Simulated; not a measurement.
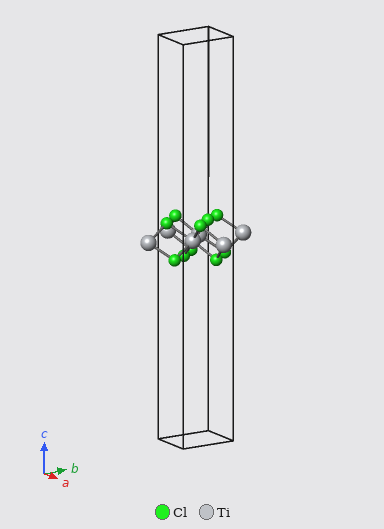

We look at a ball-and-stick model of the crystal slightly off an axis. The frame is the simulation cell; atoms at its boundary are shown with their periodic copies. The first bonded neighbours in the surrounding cells are also shown.

Explain the picture.

The structure is one of TiCl3. The cell has 8 atoms, namely 2 Ti, 6 Cl. The neighbours of Cl are two Ti in a bent arrangement. About every Ti there are six Cl in an octahedral arrangement. Some metal-metal contacts may not be counted. The contacts within bonding distance build TiCl3 layers parallel to (001).

The cell started as a structure based on an entry of the Materials Project, from which, or from its relaxed cell, a slab was cut. Earlier steps of the study, as a rule a relaxation of our own, may have changed the cell and positions, so they can lie some per cent off the listed ones. A calculation with the program used it as input.

A run of the PBE+D3(BJ) single point behind this (8 atoms in its input) took 25 s on 4 threads of AMD EPYC 7R43 (Zen 3), with a peak memory of 1.8 GiB. The host was shared, so the time is rough. The program was a development build.
